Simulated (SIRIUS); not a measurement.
**Energy of PbSe along an even scaling of the cell**

System: PbSe (2 atoms in the cell).
Method: Kohn-Sham DFT of a periodic cell, PBEsol, dojo-sr-pbesol-0.4.1-standard, no spin polarisation (SIRIUS 7.12.0).

The 7 runs differ only in the geometry, by an even scaling of the cell at fixed fractional positions. The structure derives from an entry of the Crystallography Open Database.

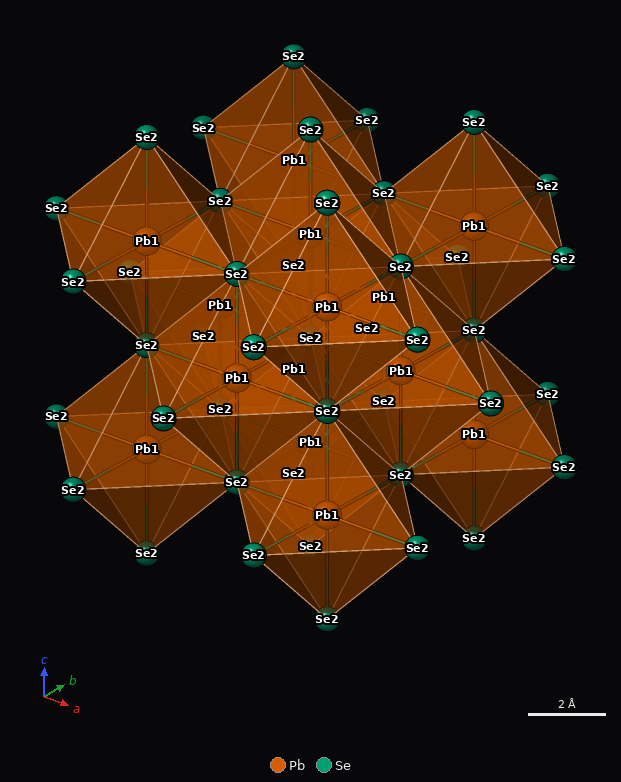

Figure 1. The structure of run 4 (polyhedral view of the cell 4 times as large as that of the calculation, set on its symmetry axes, seen at an oblique angle; polyhedra are completed across the faces of the cell; atoms are numbered from 1 in the order of the input). An atom can appear more than once, as a periodic image.

## Input of run 4
```
{
  "control": {
    "processing_unit": "cpu",
    "verbosity": 2,
    "num_bands_to_print": 23,
    "print_forces": true,
    "print_stress": true
  },
  "parameters": {
    "electronic_structure_method": "pseudopotential",
    "xc_functionals": ["XC_GGA_X_PBE_SOL", "XC_GGA_C_PBE_SOL"],
    "gk_cutoff": 9.3,
    "pw_cutoff": 18.6,
    "ngridk": [8, 8, 8],
    "shiftk": [0, 0, 0],
    "smearing": "fermi_dirac",
    "smearing_width": 0.0018374661,
    "num_bands": 23,
    "num_mag_dims": 0,
    "num_dft_iter": 100,
    "energy_tol": 1e-08,
    "density_tol": 1e-06
  },
  "iterative_solver": {
    "type": "davidson",
    "min_tolerance": 1e-10
  },
  "mixer": {
    "type": "anderson",
    "beta": 0.7,
    "max_history": 8
  },
  "settings": {
    "tol_ne": 1e-10,
    "pseudo_grid_cutoff": 6.5
  },
  "unit_cell": {
    "lattice_vectors": [
      [0.0, 5.783790263336, 5.783790263336],
      [5.783790263336, 0.0, 5.783790263336],
      [5.783790263336, 5.783790263336, 0.0]
    ],
    "atom_coordinate_units": "lattice",
    "atom_types": ["Pb", "Se"],
    "atom_files": {
      "Pb": "Pb.json",
      "Se": "Se.json"
    },
    "atoms": {
      "Pb": [
        [0.0, 0.0, 0.0]
      ],
      "Se": [
        [0.5, 0.5, 0.5]
      ]
    }
  }
}
```

Command:
```bash
upf_to_json Pb.upf
upf_to_json Se.upf
OMP_NUM_THREADS=4 sirius.scf --input=sirius.json --output=out.json --task=0
```

Lattice vectors (Å) and fractional positions of run 4:
```
   0.000000    3.060650    3.060650
   3.060650    0.000000    3.060650
   3.060650    3.060650    0.000000
Pb  0.000000  0.000000  0.000000
Se  0.500000  0.500000  0.500000
```

Run 3 differs from it as follows:
```diff
-      [0.0, 5.783790263336, 5.783790263336],
-      [5.783790263336, 0.0, 5.783790263336],
-      [5.783790263336, 5.783790263336, 0.0]
+      [0.0, 5.744971709406, 5.744971709406],
+      [5.744971709406, 0.0, 5.744971709406],
+      [5.744971709406, 5.744971709406, 0.0]
```

## Results, with one run withheld

```tsv
run	volume per atom (Å³)	free energy per atom, from the lowest run given (meV)	pressure (GPa)	gap on the mesh (eV)
1	26.951	13.10	3.11	0.01
2	27.524	4.38	1.78	0.07
3	28.097	?	?	?
4	28.671	0.00	−0.49	0.21
5	29.244	3.51	−1.47	0.27
6	29.818	10.33	−2.34	0.33
7	30.391	20.11	−3.12	0.39
```

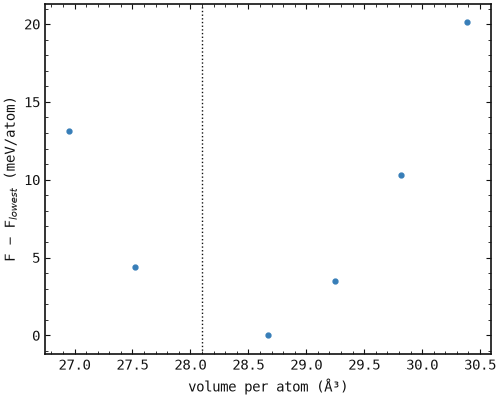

Figure 2. Free energy per atom of the runs given; the dotted line marks run 3.

Fit the runs given and predict run 3.

A cubic polynomial in V^(−2/3) (the Birch–Murnaghan form), fitted to the 6 runs given, misses them by under 0.01 meV per atom. With x = V^(−2/3) − 0.10662 Å⁻², it reads F = 0.17931 − 1463.4 x + 9.1734e+05 x² + 6.2977e+05 x³ (meV per atom). At run 3 it gives 0.16 meV per atom, and the run itself gives 0.16. The slope of the fit gives a pressure −dF/dV of 0.59 GPa there, and the run prints 0.59 GPa. The fit has its minimum at 28.405 Å³ per atom, where V d²F/dV² gives 53.2 GPa: the bulk modulus at this level, since symmetry fixes the shape and the positions. The gap on the mesh goes, without turning, from 0.01 eV in run 1 to 0.39 eV in run 7; run 3 has 0.14 eV. These are gaps of this functional on this mesh, which can miss the band edges; they aren't the measured gap.

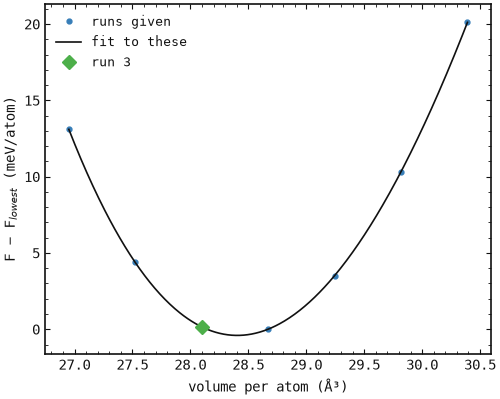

Figure 3. The fit and the withheld run.

## Some lines of the output (run 3)
```
[...]
[find] Total energy                   :    -191.41783128 (Ha),    -382.83566256 (Ry)
[find] Free energy (E-TS)             :    -191.41785974 (Ha),    -382.83571947 (Ry)
[find] band gap (eV)                  :       0.14117907
[find] Efermi                         :       0.35866986
[find] Total energy                   :    -191.41783129 (Ha),    -382.83566257 (Ry)
[find] Free energy (E-TS)             :    -191.41785974 (Ha),    -382.83571948 (Ry)
[find] band gap (eV)                  :       0.14118952
[find] Efermi                         :       0.35867069
[find] Total energy                   :    -191.41783129 (Ha),    -382.83566258 (Ry)
[find] Free energy (E-TS)             :    -191.41785974 (Ha),    -382.83571949 (Ry)
[find] band gap (eV)                  :       0.14118505
[find] Efermi                         :       0.35867077
[find] band gap (eV)                  :       0.14117011
[find] Efermi                         :       0.35867119
```

Notes: Spin–orbit coupling is left out, which matters for Pb.

Time and hardware: 7 timed runs behind this (PBEsol single point; inputs of 2 atoms) took 30 to 41 s of wall time each (median 36 s), on 4 threads of Intel Xeon Platinum 8375C (Ice Lake). The hosts were shared, so the times are rough.
